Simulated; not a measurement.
## Geometry relaxation of Ti

System: Ti (Fm-3m, 1 atom in the cell).
Method: DFT r2SCAN, scalar-relativistic, plane waves, PAW, no spin polarisation.

The structure derives from an entry of the Crystallography Open Database. Figures and captions count atoms from 1; the log counts them from 0 in places.

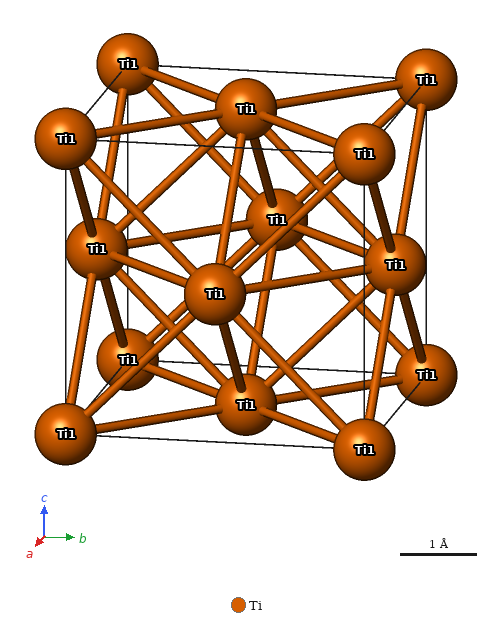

**Figure 1.** The input geometry (ball-and-stick view of the cell 4 times as large as that of the calculation, set on its symmetry axes, seen slightly off an axis; atoms are numbered from 1 in the order of the input). An atom can appear more than once, as a periodic image. Near neighbours in the periodic cell (some may lie outside the picture): Ti has 12 Ti at 2.87 Å.

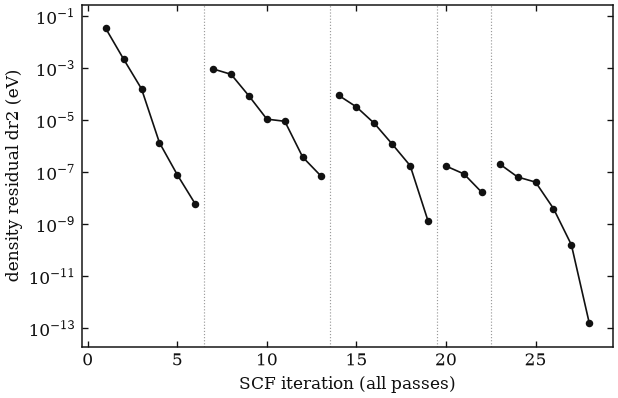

**Figure 2.** Convergence of the self-consistent field: density residual dr2 against the SCF iteration. The dotted lines part the SCF passes of the relaxation: geometry steps, rejected trials and re-solves on a re-selected basis. The 5 passes take 3 to 7 iterations each, 28 in all.

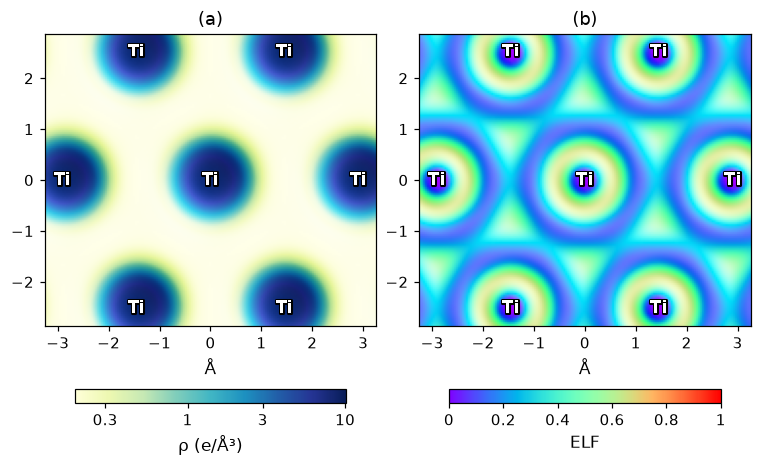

**Figure 3.** (a) valence pseudo-density; (b) electron localisation function on the (111) plane of the conventional cell. Ti–Ti (2.91 Å): ρ at the midpoint is about 0.19 e/Å³; the ELF is about 0.25 at the midpoint; no shared electron pair. Away from the nuclei the density in this plane falls to 0.19 e/Å³ at its lowest. The strong features right at Ti lie inside the PAW spheres (semicore, d or f shells) and say nothing about bonding. The plotted fields are those of the smooth pseudo-waves, so they aren't physical inside the PAW spheres.

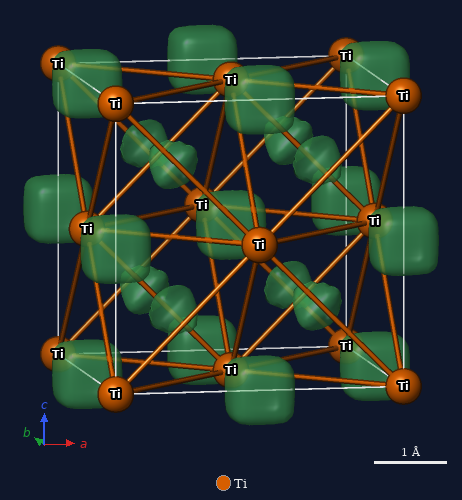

**Figure 4.** Isosurface of the electron localisation function at 0.6 (green), seen slightly off an axis. Core shells and regions of very low density are left out. Sticks mark near contacts. The outline is the cell set on symmetry axes. Profiles from the grid: Ti–Ti (2.91 Å): the ELF is about 0.25 at the midpoint (no shared electron pair).

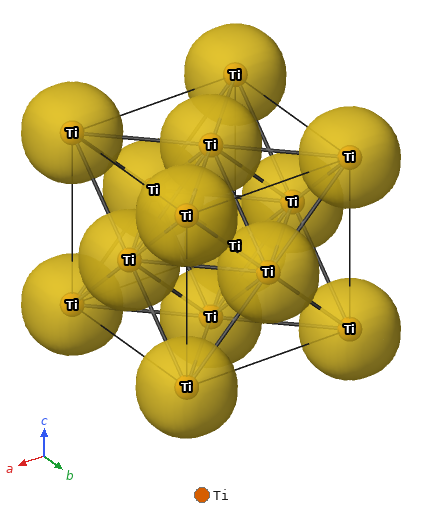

**Figure 5.** Isosurface of the valence pseudo-density at 0.3 e/Å³ (yellow), seen at an oblique angle. Sticks mark near contacts. The outline is the cell set on symmetry axes. At this value the density breaks into separate islands; it holds about 80 % of the electrons treated as valence (semicore included). It is pinched off along the Ti–Ti (2.91 Å) contacts. On the grid the lowest density along these lines, outside the cores, is 0.19 e/Å³ (Ti–Ti, 2.91 Å).

The input and output of the run follow.

**Input**
```yaml
crystal:
  lattice:
    - [0.0, 2.03, 2.03]
    - [2.03, 0.0, 2.03]
    - [2.03, 2.03, 0.0]
  atoms:
    - { symbol: Ti, position: [0.0, 0.0, 0.0] }
basis:
  ecutwfc: 500
kpoints:
  mp_grid: { grid: [18, 18, 18] }
hamiltonian:
  xc: r2scan
scf:
  occupations: { method: gaussian, width: 0.1 }
output:
  forces: true
  stress: true
  eigenvalues: true
  write_density: true
  write_potential: true
  elf: true
  volumetric_format: npy
relax:
  adjacent_minimum: "off"
  f_tol: 0.005
  max_steps: 80
  cell: { stress_tol: 0.05 }
```

Command:
```bash
dft run input.yaml --threads 2 --pin off --max-ram 5120MiB --backend cpu --events-out ev --progress --plain --runs-dir out
```

**What the program printed**
```
Engine: dft, x86_64-unknown-linux-gnu
Pseudopotentials: kind: paw
Pseudopotential: Ti, paw, valence charge 12, recommended cutoff 500 eV (meta_gga), Ti.paw
Functional definition: r2SCAN
  parameter k0 = 0.174
  parameter k1 = 0.065
  parameter a1 = 4.9479
  exchange = r2scan_x(k0 = k0, k1 = k1, a1 = a1)
  correlation = r2scan_c
Crystal: 1 atoms, lattice volume = 16.731 Å³
Basis set: ecut = 500 eV, 411 PW (Γ), exchange–correlation on 96×96×96 points (64 copies of the dense FFT grid, shifted against one another)
Bands: 10, of which v1, the nominal top of the filled ones, is band 6 counted from 1 (5 counted from 0)
Symmetry: 48 space group operations
Space group: Fm-3m (ITA 225), of the structure as read, at distance tolerance 2.6e-5 Å
k-points: 195 of 5832
Non-local potential: Ti, projectors of the file, l = 0: 3, l = 1: 2, l = 2: 3, l = 3: 1
PAW form: soft (Blöchl's): semilocal exchange-correlation on the pseudo side does not see the compensation charge
PAW frozen core: Ti, regenerated for the run's functional (the file was generated under x = pbe(κ = 0.804, μ = 0.2195149727645171), c = pbe(β = 0.06672455060314922))
PAW one-centre angular grid: Ti, 590 points (default); XC on 160 Gauss nodes
Initial density: superposition of atomic densities (neutral atoms: chi_scale 0, normalization atom), corrected by the library's trained network
Initial wavefunctions: pseudopotential atomic-orbital guess
Functional: x = r2scan, c = r2scan; τ floored in thin density (d = 2e-4 eV/Å³)
SCF iter   1: F=—  HF=-2504.270859 eV  |F-HF|=—  |Δ(HF+E_count)|=         —  Δρ=1.51e-2  dr2=3.47e-2  dr2_τ=9.07e-3  ethr=1.77e-3  ⟨swp⟩=4.4  Hψ=10572  notcnv=0
preconditioner: auto → none  [metal: Δε(μ)=0.010 eV  Ē_g=4.679 eV  σ=0.100 eV  W_gap=0.06  n_scr=0 (ndim 8)  ℏωp=18.2 eV  f_vac=0.000  D(μ)=1.41/eV (n_scr^D=14)]
SCF iter   2: F=—  HF=-2504.294019 eV  |F-HF|=—  |Δ(HF+E_count)|=   2.32e-2  Δρ=4.68e-3  dr2=2.28e-3  dr2_τ=7.69e-4  ethr=2.89e-4  ⟨swp⟩=2.8  Hψ=5279  notcnv=0  defer=11
SCF iter   3: F=—  HF=-2504.293716 eV  |F-HF|=—  |Δ(HF+E_count)|=   3.04e-4  Δρ=1.75e-3  dr2=1.64e-4  dr2_τ=6.90e-5  ethr=1.90e-5  ⟨swp⟩=3.0  Hψ=3817  notcnv=0  defer=11
SCF iter   4: F=—  HF=-2504.294158 eV  |F-HF|=—  |Δ(HF+E_count)|=   4.42e-4  Δρ=1.39e-4  dr2=1.40e-6  dr2_τ=4.31e-7  ethr=1.37e-6  ⟨swp⟩=2.0  Hψ=3088  notcnv=0  defer=11
SCF iter   5: F=—  HF=-2504.294163 eV  |F-HF|=—  |Δ(HF+E_count)|=   5.64e-6  Δρ=3.10e-5  dr2=8.08e-8  dr2_τ=9.08e-9  ethr=1.16e-8  ⟨swp⟩=2.3  Hψ=2901  notcnv=0  defer=11
SCF iter   6: F=-2504.294163 eV  HF=-2504.294163 eV  |F-HF|=1.24e-8  |Δ(HF+E_count)|=   1.33e-7  Δρ=7.87e-6  dr2=6.14e-9  dr2_τ=8.58e-10  ethr=6.73e-10  ⟨swp⟩=5.2  Hψ=9900  notcnv=0
SCF 1 converged in 6 iterations: F = -2504.294163 eV  dr2 = 6.14e-9
  greatest PAW one-centre occupation: 1.000 electrons in one spin orbital (limit 2), on the Ti atom at site 0 (counted from 0), in its partial waves of l = 1
relax step   1: F+E_penalty+E_count = -2504.29416329 eV  Δ(F+E_penalty+E_count) = +0.000e0 eV  max|allowed force component| = 0.000e0 eV/Å  Δτ_max = 0.0000 Å  P = +4.395 GPa  Ω = 16.731 Å³  (6 SCF iters, dr2 threshold 1.00e-7 eV, accepted)
Crystal: 1 atoms, lattice volume = 17.882 Å³
Basis set: ecut = 500 eV, 459 PW (Γ), exchange–correlation on 96×96×96 points (64 copies of the dense FFT grid, shifted against one another)
Initial density: handed on by an earlier stage of this run
Initial wavefunctions: those handed on with the density
iter 1 solved again at ethr=7.60e-6 eV; its pass at ethr=3.10e-3 eV (dr2=9.12e-4 eV) is discarded
SCF iter   1: F=—  HF=-2504.236341 eV  |F-HF|=—  |Δ(HF+E_count)|=         —  Δρ=2.50e-3  dr2=9.52e-4  dr2_τ=3.46e-2  ethr=7.60e-6  ⟨swp⟩=1.2  Hψ=13392  notcnv=0
preconditioner: auto → none  [metal: Δε(μ)=0.022 eV  Ē_g=4.228 eV  σ=0.100 eV  W_gap=0.12  n_scr=0 (ndim 8)  ℏωp=17.6 eV  f_vac=0.000  D(μ)=1.51/eV (n_scr^D=14)]
SCF iter   2: F=—  HF=-2504.296753 eV  |F-HF|=—  |Δ(HF+E_count)|=   6.04e-2  Δρ=2.21e-3  dr2=5.93e-4  dr2_τ=4.91e-5  ethr=7.60e-6  ⟨swp⟩=2.0  Hψ=3901  notcnv=0
SCF iter   3: F=—  HF=-2504.296649 eV  |F-HF|=—  |Δ(HF+E_count)|=   1.04e-4  Δρ=9.73e-4  dr2=8.72e-5  dr2_τ=7.11e-6  ethr=4.94e-6  ⟨swp⟩=2.4  Hψ=2646  notcnv=0
SCF iter   4: F=—  HF=-2504.296743 eV  |F-HF|=—  |Δ(HF+E_count)|=   9.44e-5  Δρ=2.95e-4  dr2=1.12e-5  dr2_τ=1.10e-6  ethr=7.27e-7  ⟨swp⟩=2.0  Hψ=2936  notcnv=0
SCF iter   5: F=—  HF=-2504.296760 eV  |F-HF|=—  |Δ(HF+E_count)|=   1.71e-5  Δρ=2.93e-4  dr2=9.27e-6  dr2_τ=4.68e-7  ethr=9.30e-8  ⟨swp⟩=2.9  Hψ=3141  notcnv=0
SCF iter   6: F=—  HF=-2504.296760 eV  |F-HF|=—  |Δ(HF+E_count)|=   4.70e-7  Δρ=5.72e-5  dr2=3.88e-7  dr2_τ=1.63e-8  ethr=7.72e-8  ⟨swp⟩=2.1  Hψ=3074  notcnv=0
SCF iter   7: F=-2504.296760 eV  HF=-2504.296760 eV  |F-HF|=2.91e-8  |Δ(HF+E_count)|=   6.75e-9  Δρ=2.56e-5  dr2=7.51e-8  dr2_τ=3.81e-9  ethr=8.33e-10  ⟨swp⟩=7.8  Hψ=11667  notcnv=0
SCF 2 converged in 7 iterations: F = -2504.296760 eV  dr2 = 7.51e-8
relax step   2: F+E_penalty+E_count = -2504.29675999 eV  Δ(F+E_penalty+E_count) = -2.597e-3 eV  max|allowed force component| = 0.000e0 eV/Å  Δτ_max = 0.0000 Å  P = -3.152 GPa  Ω = 17.882 Å³  energy of the carried Pulay correction = -5.958e-4 eV  (7 SCF iters, dr2 threshold 1.00e-7 eV, accepted)
Crystal: 1 atoms, lattice volume = 17.383 Å³
iter 1 solved again at ethr=7.52e-7 eV; its pass at ethr=3.10e-3 eV (dr2=9.02e-5 eV) is discarded
SCF iter   1: F=—  HF=-2504.289609 eV  |F-HF|=—  |Δ(HF+E_count)|=         —  Δρ=8.76e-4  dr2=9.25e-5  dr2_τ=5.96e-3  ethr=7.52e-7  ⟨swp⟩=2.0  Hψ=13802  notcnv=0
preconditioner: auto → none  [metal: Δε(μ)=0.017 eV  Ē_g=4.410 eV  σ=0.100 eV  W_gap=0.09  n_scr=0 (ndim 8)  ℏωp=17.8 eV  f_vac=0.000  D(μ)=1.49/eV (n_scr^D=14)]
SCF iter   2: F=—  HF=-2504.302202 eV  |F-HF|=—  |Δ(HF+E_count)|=   1.26e-2  Δρ=6.12e-4  dr2=3.30e-5  dr2_τ=4.28e-6  ethr=7.52e-7  ⟨swp⟩=2.9  Hψ=3370  notcnv=0
SCF iter   3: F=—  HF=-2504.302215 eV  |F-HF|=—  |Δ(HF+E_count)|=   1.37e-5  Δρ=3.05e-4  dr2=7.68e-6  dr2_τ=9.03e-7  ethr=2.75e-7  ⟨swp⟩=2.5  Hψ=2731  notcnv=0
SCF iter   4: F=—  HF=-2504.302230 eV  |F-HF|=—  |Δ(HF+E_count)|=   1.50e-5  Δρ=1.04e-4  dr2=1.22e-6  dr2_τ=1.18e-7  ethr=6.40e-8  ⟨swp⟩=2.0  Hψ=2924  notcnv=0
SCF iter   5: F=—  HF=-2504.302231 eV  |F-HF|=—  |Δ(HF+E_count)|=   9.80e-7  Δρ=4.35e-5  dr2=1.82e-7  dr2_τ=7.16e-9  ethr=1.02e-8  ⟨swp⟩=2.5  Hψ=2915  notcnv=0
SCF iter   6: F=-2504.302232 eV  HF=-2504.302232 eV  |F-HF|=1.65e-10  |Δ(HF+E_count)|=   9.42e-8  Δρ=2.86e-6  dr2=1.34e-9  dr2_τ=5.89e-11  ethr=8.33e-10  ⟨swp⟩=8.1  Hψ=11305  notcnv=0
SCF 3 converged in 6 iterations: F = -2504.302232 eV  dr2 = 1.34e-9
relax step   3: F+E_penalty+E_count = -2504.30223151 eV  Δ(F+E_penalty+E_count) = -5.472e-3 eV  max|allowed force component| = 0.000e0 eV/Å  Δτ_max = 0.0000 Å  P = -0.137 GPa  Ω = 17.383 Å³  energy of the carried Pulay correction = -3.454e-4 eV  (6 SCF iters, dr2 threshold 1.00e-7 eV, accepted)
Crystal: 1 atoms, lattice volume = 17.360 Å³
iter 1 solved again at ethr=9.68e-10 eV; its pass at ethr=3.10e-3 eV (dr2=1.16e-7 eV) is discarded
SCF iter   1: F=—  HF=-2504.302227 eV  |F-HF|=—  |Δ(HF+E_count)|=         —  Δρ=3.93e-5  dr2=1.76e-7  dr2_τ=1.23e-5  ethr=9.68e-10  ⟨swp⟩=2.0  Hψ=12805  notcnv=0
preconditioner: auto → none  [metal: Δε(μ)=0.017 eV  Ē_g=4.401 eV  σ=0.100 eV  W_gap=0.09  n_scr=0 (ndim 8)  ℏωp=17.8 eV  f_vac=0.000  D(μ)=1.48/eV (n_scr^D=14)]
SCF iter   2: F=—  HF=-2504.302252 eV  |F-HF|=—  |Δ(HF+E_count)|=   2.46e-5  Δρ=3.00e-5  dr2=8.77e-8  dr2_τ=8.83e-9  ethr=9.68e-10  ⟨swp⟩=3.0  Hψ=3371  notcnv=0
SCF iter   3: F=-2504.302252 eV  HF=-2504.302252 eV  |F-HF|=3.25e-8  |Δ(HF+E_count)|=   1.56e-8  Δρ=1.44e-5  dr2=1.71e-8  dr2_τ=1.81e-9  ethr=3.93e-10  ⟨swp⟩=7.6  Hψ=11094  notcnv=0
SCF 4 converged in 3 iterations: F = -2504.302252 eV  dr2 = 1.71e-8
relax step   4: F+E_penalty+E_count = -2504.30225200 eV  Δ(F+E_penalty+E_count) = -2.049e-5 eV  max|allowed force component| = 0.000e0 eV/Å  Δτ_max = 0.0000 Å  P = +0.006 GPa  Ω = 17.360 Å³  energy of the carried Pulay correction = -3.340e-4 eV  (3 SCF iters, dr2 threshold 4.72e-8 eV, accepted)
Initial wavefunctions: pseudopotential atomic-orbital guess (no wavefunctions were taken with the density)
iter 1 solved again at ethr=5.88e-9 eV; its pass at ethr=3.10e-3 eV (dr2=7.06e-7 eV) is discarded
SCF iter   1: F=—  HF=-2504.302617 eV  |F-HF|=—  |Δ(HF+E_count)|=         —  Δρ=1.23e-4  dr2=2.10e-7  dr2_τ=2.02e-6  ethr=5.88e-9  ⟨swp⟩=3.1  Hψ=15783  notcnv=0
preconditioner: auto → none  [metal: Δε(μ)=0.017 eV  Ē_g=4.400 eV  σ=0.100 eV  W_gap=0.09  n_scr=0 (ndim 8)  ℏωp=17.8 eV  f_vac=0.000  D(μ)=1.48/eV (n_scr^D=14)]
SCF iter   2: F=—  HF=-2504.302619 eV  |F-HF|=—  |Δ(HF+E_count)|=   2.24e-6  Δρ=6.21e-5  dr2=6.67e-8  dr2_τ=1.36e-7  ethr=1.75e-9  ⟨swp⟩=2.9  Hψ=3082  notcnv=0
SCF iter   3: F=—  HF=-2504.302620 eV  |F-HF|=—  |Δ(HF+E_count)|=   7.28e-7  Δρ=1.51e-5  dr2=4.24e-8  dr2_τ=1.44e-9  ethr=5.56e-10  ⟨swp⟩=2.9  Hψ=2914  notcnv=0
SCF iter   4: F=—  HF=-2504.302620 eV  |F-HF|=—  |Δ(HF+E_count)|=   1.07e-8  Δρ=4.56e-6  dr2=4.08e-9  dr2_τ=1.17e-10  ethr=3.54e-10  ⟨swp⟩=2.3  Hψ=2499  notcnv=0
SCF iter   5: F=—  HF=-2504.302620 eV  |F-HF|=—  |Δ(HF+E_count)|=  1.85e-10  Δρ=1.10e-6  dr2=1.65e-10  dr2_τ=1.76e-11  ethr=3.40e-11  ⟨swp⟩=2.8  Hψ=3085  notcnv=0
SCF iter   6: F=-2504.302620 eV  HF=-2504.302620 eV  |F-HF|=0.00e0  |Δ(HF+E_count)|=  8.19e-11  Δρ=4.00e-8  dr2=1.59e-13  dr2_τ=4.56e-14  ethr=1.00e-12  ⟨swp⟩=3.5  Hψ=8050  notcnv=0
SCF 5 converged in 6 iterations: F = -2504.302620 eV  dr2 = 1.59e-13
relax step   5: F+E_penalty+E_count = -2504.30261988 eV  Δ(F+E_penalty+E_count) = -3.679e-4 eV  max|allowed force component| = 0.000e0 eV/Å  Δτ_max = 0.0000 Å  P = +0.021 GPa  Ω = 17.360 Å³  stress off target by 2.10e-2 GPa  SCF on the basis re-selected at this cell (its energy is not comparable with the rows above)  (6 SCF iters)
basis re-selected at this cell: Δ(F+E_penalty+E_count) = -3.679e-4 eV, ΔP = +0.015 GPa vs the last step (what re-selecting the basis moved, of the pressure what is left beyond the Pulay correction that the steps carried, after the strain that the cell walked since its last selection, with what the two solves' SCF thresholds leave and, on support functions, any second-order correction that the steps lacked; it is no measure of the basis error at this ecutwfc). This SCF's stress stands 2.10e-2 GPa from its target on what of the cell is left free (relax.cell.stress_tol is 5.00e-2 GPa) and its largest allowed force component is 0.00e0 eV/Å (relax.f_tol is 5.00e-3 eV/Å): within both
SCF converged after 6 iterations
Free energy (F): -2504.302620 eV
Harris-Foulkes:  -2504.302620 eV  (|F-HF|=0.00e0)
Internal energy: -2504.295212 eV  (E = F + TS)
E sigma→0 (E₀):  -2504.298916 eV
Entropy (-TS):   -0.007408 eV (-7.408 meV/atom)
Fermi energy:    13.250611 eV
--- Per-component energies (eV) ---
  E_band       = -170.463414
  E_kinetic    = 272.446297
  E_local      = -809.017093  (includes V_loc(G=0)·N_el)
  E_nonlocal   = 7.302790
  E_hartree    = 331.198101
  E_xc         = -92.789437
  E_vxc        = -132.669449  (∫ρ·V_xc dr)
  E_paw        = -1056.706276  (= ΣΔE_a)
  E_vpaw       = -180.072438  (= ΣTr[D̂ρ^β])
  E_aug_tail   = 0.000089  (compensation charges beyond the density's cutoff)
  E_vtau       = 9.150174  (kinetic-family band-sum trace: ∫τ·v_τ [+ j·A + Jᵃ·Aᵃ] dr)
  E_ewald      = -1156.476225
  E_core_change = -0.253457  (= ΣΔE_core)
  E_smearing   = -0.007408  (= −TS)
  E_closure    = -0.000000  (closes the sum)
  Σ components = -2504.302620   (vs F -2504.302620, Δ=0.00e0)
--- Forces (eV/Å), atoms counted from 1 ---
  atom   1  Ti    -0.00000000    -0.00000000    -0.00000000
  max |Σ_I F_I| component: 3.29e-32 eV/Å
--- Stress (GPa, compression-positive) ---
        0.020957       0.000000       0.000000
        0.000000       0.020957       0.000000
        0.000000       0.000000       0.020957
  P = ⅓ Tr σ = 0.0210 GPa (0.210 kbar)
--- Band table (eV; the first three rows and the last of 195) ---
  k-point 0: bands = ["-45.8173", "-20.6092", "-20.6092", "-20.6092", "6.7549", "14.2475", "14.2475", "14.2475", "16.0507", "16.0507"]
  k-point 1: bands = ["-45.8134", "-20.6309", "-20.6118", "-20.6118", "6.8597", "14.1793", "14.2852", "14.2852", "16.0252", "16.0252"]
  k-point 2: bands = ["-45.8024", "-20.6935", "-20.6196", "-20.6196", "7.1674", "13.9924", "14.3843", "14.3843", "15.9666", "15.9666"]
  k-point 194: bands = ["-45.6471", "-21.0927", "-21.0220", "-20.8617", "11.6465", "12.5533", "13.1434", "15.6943", "17.3142", "21.3760"]
--- Relaxed structure (4 steps of the walk, 4 accepted, 1 SCFs on fresh bases) ---
  F+E_penalty+E_count = -2504.30261988 eV   max|allowed force component| = 0.000e0 eV/Å   (the final SCF, on the basis selected at the relaxed cell)
  cell:  # Å, volume = 17.3605 Å³
    - [-1.0549012411854152e-33, 2.0551516167165125, 2.0551516167165125]
    - [2.0551516167165125, 1.5206500910672782e-34, 2.0551516167165125]
    - [2.0551516167165125, 2.0551516167165125, 6.783214018792254e-34]
  atoms:
    - { symbol: Ti, position: [0.0, 0.0, 0.0] }
```

**Trajectory as extended XYZ (Å, eV, eV/Å), 5 frames, from step=1 to step=5**
```
1
Lattice="0.0000 2.0300 2.0300 2.0300 0.0000 2.0300 2.0300 2.0300 0.0000" Properties=species:S:1:pos:R:3:forces:R:3 step=1 energy=-2504.29416 pressure_GPa=4.40
Ti    0.0000    0.0000    0.0000    0.0000   0.0000   0.0000
1
Lattice="0.0000 2.0755 2.0755 2.0755 0.0000 2.0755 2.0755 2.0755 0.0000" Properties=species:S:1:pos:R:3:forces:R:3 step=2 energy=-2504.29676 pressure_GPa=-3.15
Ti    0.0000    0.0000    0.0000    0.0000   0.0000   0.0000
1
Lattice="0.0000 2.0560 2.0560 2.0560 0.0000 2.0560 2.0560 2.0560 0.0000" Properties=species:S:1:pos:R:3:forces:R:3 step=3 energy=-2504.30223 pressure_GPa=-0.14
Ti    0.0000    0.0000    0.0000    0.0000   0.0000   0.0000
1
Lattice="0.0000 2.0552 2.0552 2.0552 0.0000 2.0552 2.0552 2.0552 0.0000" Properties=species:S:1:pos:R:3:forces:R:3 step=4 energy=-2504.30225 pressure_GPa=0.01
Ti    0.0000    0.0000    0.0000    0.0000   0.0000   0.0000
1
Lattice="0.0000 2.0552 2.0552 2.0552 0.0000 2.0552 2.0552 2.0552 0.0000" Properties=species:S:1:pos:R:3:forces:R:3 step=5 energy=-2504.30262 pressure_GPa=0.02
Ti    0.0000    0.0000    0.0000    0.0000   0.0000   0.0000
```

**Key numbers**

```tsv
quantity	value
outcome	converged
space group (tolerance 0.01 Å)	Fm-3m (225)
electrons treated	12
free energy	−2504.3026 eV
Fermi energy	13.251 eV
gap on the k-point mesh	none (metallic)
pressure	0.02 GPa
final volume	17.36 Å³
largest force (length of the vector) at the end	under 0.001 eV/Å
final cell	a = 2.906 Å, b = 2.906 Å, c = 2.906 Å, α = 60.00°, β = 60.00°, γ = 60.00°
hardware	2 threads of Intel Xeon (Granite Rapids), 192 GiB of memory available, shared host
wall time	6.5 s (CPU time 12 s)
peak memory	0.44 GiB
```
